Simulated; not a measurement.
The coordinates of a crystal:

```xyz
12
Lattice="3.4745 0.0000 0.0000 -1.7372 3.0090 0.0000 0.0000 0.0000 17.7734" Properties=species:S:1:pos:R:3 pbc="T T T"
Ga    0.0000    2.0060    1.6371
Ga    0.0000    2.0060    4.2874
N     0.0000    0.0000    0.9361
N     1.7372    1.0030    4.9884
Ga    0.0000    0.0000    7.5615
Ga    0.0000    0.0000   10.2119
N     1.7372    1.0030    6.8606
N     0.0000    2.0060   10.9128
Ga    1.7372    1.0030   13.4860
Ga    1.7372    1.0030   16.1363
N     0.0000    2.0060   12.7851
N     0.0000    0.0000   16.8373
```

What does this file describe?

Answer. The stoichiometry is GaN. Its lattice is rhombohedral (trigonal R), its space group R-3m (No. 166). One cell contains 6 Ga, 6 N, 12 atoms in all. About every Ga there are three N in a trigonal pyramidal arrangement at 2.12 Å. N is coordinated by three Ga in a trigonal pyramidal arrangement at 2.12 Å. Some metal-metal contacts may not be counted. The contacts within bonding distance build GaN layers parallel to (001).

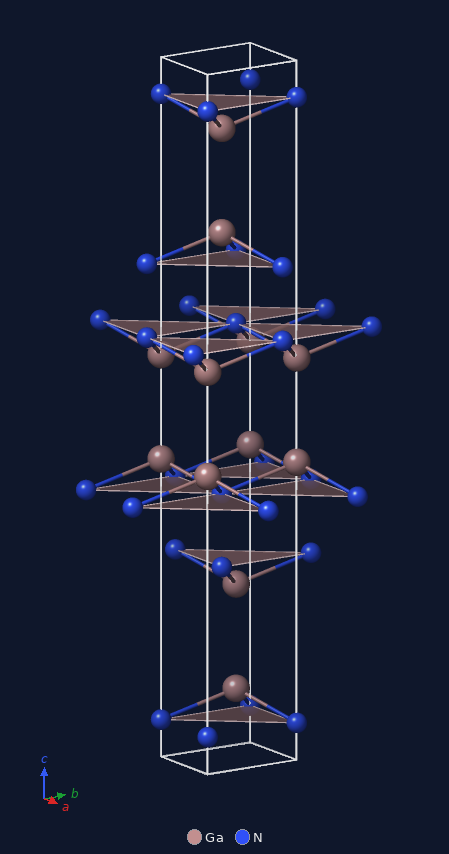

The crystal in a polyhedral representation, seen slightly off an axis. The box is the conventional unit cell; atoms on or close to its faces, edges and corners are drawn wherever they repeat. Some atoms of the next cells are drawn as well. Colours: gallium pink, nitrogen blue.

Source of the structure: a structure listed in the Materials Project, with elements exchanged, so it need not be a known form of the compound. The cell was then strained or its atoms displaced on purpose. It was run through an electronic-structure code as a DFT input.

At this level of theory the cell isn't at rest (stretched, at -22 GPa and forces up to 1.2 eV/Å), so its distances can differ from those at equilibrium, the more so the softer the solid.

Timing: the PBEsol single point behind this (4 atoms in its input) took 11 s on one thread (processor not recorded). Command: `dft run input.yaml --threads 1 --pin off --max-ram 1331MiB --backend cpu --events-out ev --progress --plain --runs-dir out`. The program was a development build.
